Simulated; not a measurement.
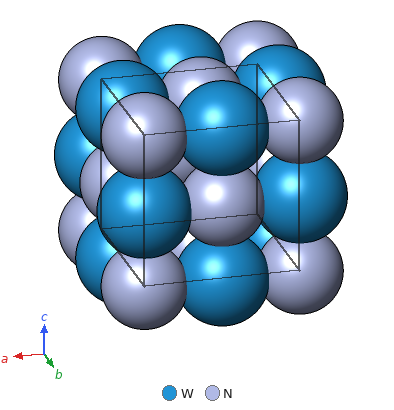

Space-filling model, viewed from a general direction. The outline marks the conventional unit cell.

W$_{3}$N$_{4}$, space group Pm-3m (No. 221), a = 4.26 Å, b = 4.26 Å, c = 4.26 Å, α = 90.00°, β = 90.00°, γ = 90.00°.

Results below were computed with DFT PBE, scalar-relativistic, plane waves, PAW; the settings were E_cut = 420 eV, an 8×8×8 mesh of k-points, Gaussian smearing of 0.1 eV, no spin polarisation.

> Classify it as metallic or gapped, with the value.

No gap: in this calculation bands cross the Fermi level.

> Would the cell expand or shrink if it could?

The computed pressure is -9.7 GPa (stretched: it would shrink).

The initial geometry was a structure as deposited in the Crystallography Open Database. Later steps of the study changed the cell or its atoms. It was the input of a calculation with the program.

At this level of theory the cell isn't at rest (stretched, at -10 GPa), so its distances can differ from those at equilibrium, the more so the softer the solid.

The PBE single point behind this (7 atoms in its input) took 3.1 s of wall time on 2 threads of Intel Xeon Platinum 8259CL (Skylake/Cascade Lake), with a peak memory of 0.45 GiB. The host was shared with other jobs. The program was a development build.
